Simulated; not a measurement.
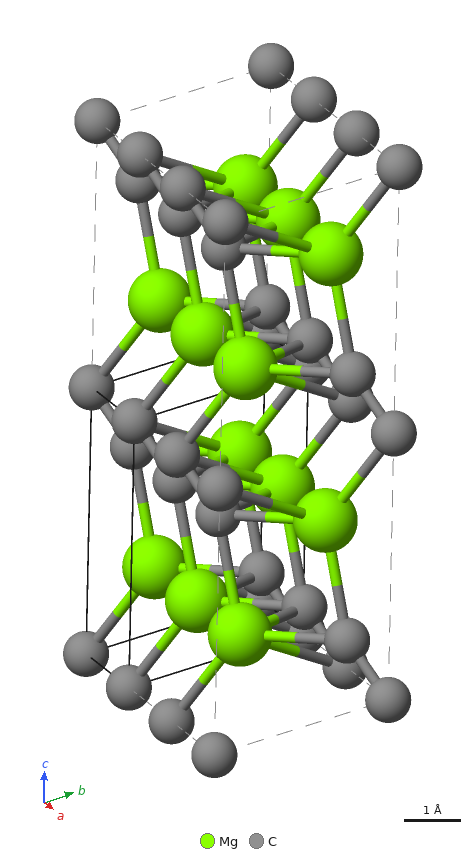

A ball-and-stick picture of a crystal structure, seen slightly off an axis. The structure is repeated 3×1×2 times; solid lines mark one conventional unit cell.

Mg2C3, space group P-1 (No. 2), a = 3.35 Å, b = 3.35 Å, c = 5.02 Å, α = 74.65°, β = 85.00°, γ = 88.97°.

Electronic-structure method: DFT r2SCAN, scalar-relativistic, plane waves, PAW. Parameters: an energy cutoff of 500 eV, k-points about 0.24 Å⁻¹ apart, Gaussian smearing of 0.05 eV, no spin polarisation.

What does the calculation say: metal or gapped?

A semiconductor at this level, with a gap of 1.46 eV on the k-mesh (the true edges may lie between mesh points, so the gap can be somewhat smaller).

What is the computed pressure?

The computed pressure is 0.3 GPa (compressed: it would expand). The stress isn't hydrostatic: its largest component is 10.6 GPa in size.

The structure was taken from a structure as deposited in the Crystallography Open Database. The cell was then strained or its atoms displaced on purpose. It was run through an electronic-structure code as a DFT input.

Timing: the r2SCAN single point behind this (5 atoms in its input) took 28 s of wall time on one thread of Arm Neoverse V2, with a peak memory of 0.56 GiB. Launch command: `dft run input.yaml --threads 1 --pin off --max-ram 2560MiB --backend cpu --events-out ev --progress --plain --runs-dir out`. The host was shared with other jobs. The program was a development build.
